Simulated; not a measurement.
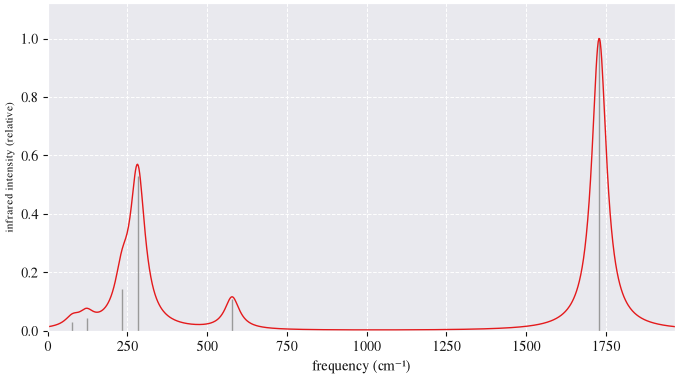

Plotted: infrared spectrum of the zone-centre phonons. Lines are broadened by Lorentzians of 56 cm⁻¹ full width; the spectrum is scaled to its strongest line. These are zero-field (TO) frequencies; inactive modes don't show.

Computed with an electronic-structure code: perturbation theory at the zone centre of a relaxed insulator, optical modes (intensities summed over a level), dielectric tensors and Born charges, a negative frequency is imaginary, spin-unpolarised plane waves. Level: PBEsol.

> For which of these solids was it computed?
A. CuCl, P6_3mc (No. 186), 18.5 Å³/atom
B. CaC₂, Immm (No. 71), 15.9 Å³/atom
C. Sr₂BBrN₂, R-3m (No. 166), 21.1 Å³/atom
D. SnO₂, I4_1/amd (No. 141), 13.7 Å³/atom

C, Sr₂BBrN₂: strongest line at 1728.4, highest clear line at 1728.4 cm⁻¹. The others give: CuCl, strongest line at 166.1, highest clear line at 182.7 cm⁻¹; SnO₂, strongest line at 556.4, highest clear line at 556.4 cm⁻¹; CaC₂, strongest line at 278.0, highest clear line at 278.0 cm⁻¹.

For CuCl, limits of the calculation: response not fully shown to be converged on the k mesh.

Run times: 4 timed runs behind this (PBEsol phonon) took 81 s to 4.8 min of wall time each, on 2 to 4 threads of Arm Neoverse V1. Launch command of the longest: `dft run input.yaml --threads 4 --pin off --max-ram 5529MiB --backend cpu --events-out ev --progress --plain --runs-dir out`. The hosts were shared with other jobs. The program was a development build.
